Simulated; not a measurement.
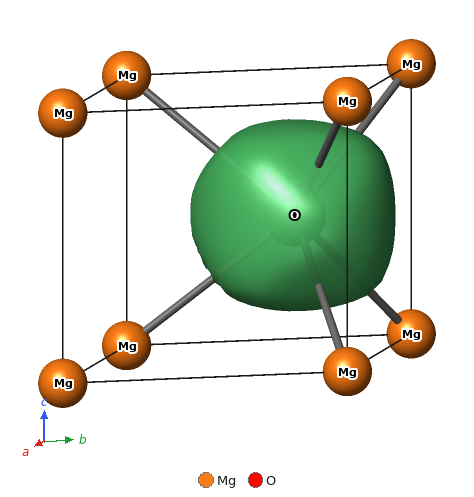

*MgO. Isosurface of the electron localisation function at 0.6 (green), seen slightly off an axis. Core shells and regions of very low density are left out. Sticks mark near contacts.*

Space group P-6m2; a cell that goes back to a database of computed crystals (as listed there, or changed since), not necessarily the ambient phase.

The calculation used an electronic-structure code, Kohn-Sham DFT of a periodic cell, PBE0, built-in PAW.

Core electrons are frozen (PAW), and the valence fields are smoothed inside the atomic spheres.

```
Mg O
1.0
     2.89831    0.00000    0.00000
    -1.44916    2.51001    0.00000
     0.00000    0.00000    2.64346
Mg O
1 1
Cartesian
  0.0000 0.0000 0.0000
  0.0000 1.6734 1.3217
```

Question: Identify the bonds, lone pairs and shells in this picture.

Answer: The surface consists of one region wrapped around O (its valence shell), counted in one cell of 2 atoms. Any copies at cell faces, edges or corners count once. Along the contacts the grid gives the following. Mg–O (2.13 Å): the ELF peaks at about 0.85 in the valence shell of O, 0.6 Å from its nucleus, and is about 0.35 at the midpoint (a closed-shell, largely ionic contact).

Question: Does the calculation give a band gap?

Answer: It is gapped, with a Kohn–Sham gap of 5.7 eV on the k-point mesh, an upper bound to the gap of this method.

Run time: the PBE0 single point behind this (2 atoms in its input) took 7.1 s (wall time) on 2 threads of Arm Neoverse V1, with a peak memory of 0.58 GiB. Command: `dft run input.yaml --threads 2 --pin off --max-ram 5632MiB --backend cpu --events-out ev --progress --plain --runs-dir out`. The host was shared with other jobs. The program was a development build.
